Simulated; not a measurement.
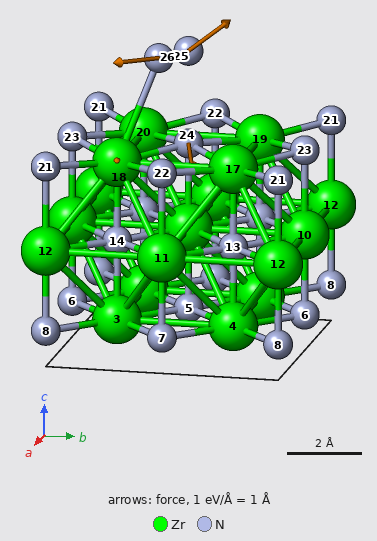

Starting geometry of a slab of composition Zr₆N₇ (cut from the Fm-3m phase) with the computed forces as orange arrows. A ball-and-stick model of the cell of the calculation, outlined in the plane, without the vacuum (origin shifted), seen slightly off an axis.

Case: 1 N2 a cell, flat, over a top N site. The slab is the (1 0 0) face of ZrN with N2 on it. 8 atoms are held fixed.

Method: DFT PBE+D3(BJ), scalar-relativistic, plane waves, PAW. Settings: plane-wave cutoff 420 eV; k-point mesh 3 × 3 × 1; occupations gaussian; smearing width 0.1 eV; no spin polarisation; dipole correction; atoms relaxed in a fixed cell; force threshold 0.04 eV/Å; at most 100 steps.

Is this structure relaxed? If not, where do the atoms go?

Answer. It isn't relaxed: the largest force vector, on an N atom, is 1.66 eV/Å. The final displacements have little in common with the starting forces (cosine between the two patterns −0.17). After 17 accepted moves (20 points after the start) the energy has fallen by 0.596 eV per cell of the calculation. The largest force component left free by the constraints goes from 1.3 to 0.0035 eV/Å. The line search rejected the trial step at point 4 of the run, counted from 0. 2 steps only repeated the SCF at the same geometry. The forces were under the threshold at step 16 (counted from 0), but the run went on from there. The atom that moves furthest is an N atom (2.38 Å at 73° to the normal (+c side)). By element the largest moves are N 2.38 Å, Zr 0.07 Å. The lattice vectors keep their values. Among the contacts that change: N–Zr 3.044 → 2.309 Å, N–Zr 2.198 → 2.315 Å, N–Zr 2.203 → 2.155 Å, Zr–Zr 3.140 → 3.175 Å. Among the angles between lasting bonds that change: Zr–N–N 111.9° → 179.9°, Zr–N–Zr 178.1° → 175.3°, Zr–N–Zr 170.0° → 172.5°.

Limits of the set-up: the periodic images lie only 6.4 Å apart, so the values are limited by the cell's size.

Time and hardware: the PBE+D3(BJ) relaxation behind this (26 atoms in its input) took 9.7 min of wall time on 4 threads of Arm Neoverse V2, with a peak memory of 2.6 GiB. The command was `dft run input.yaml --threads 4 --pin off --max-ram 10240MiB --backend cpu --events-out ev --progress --plain --runs-dir out`. The host was shared with other jobs. The program was a development build.
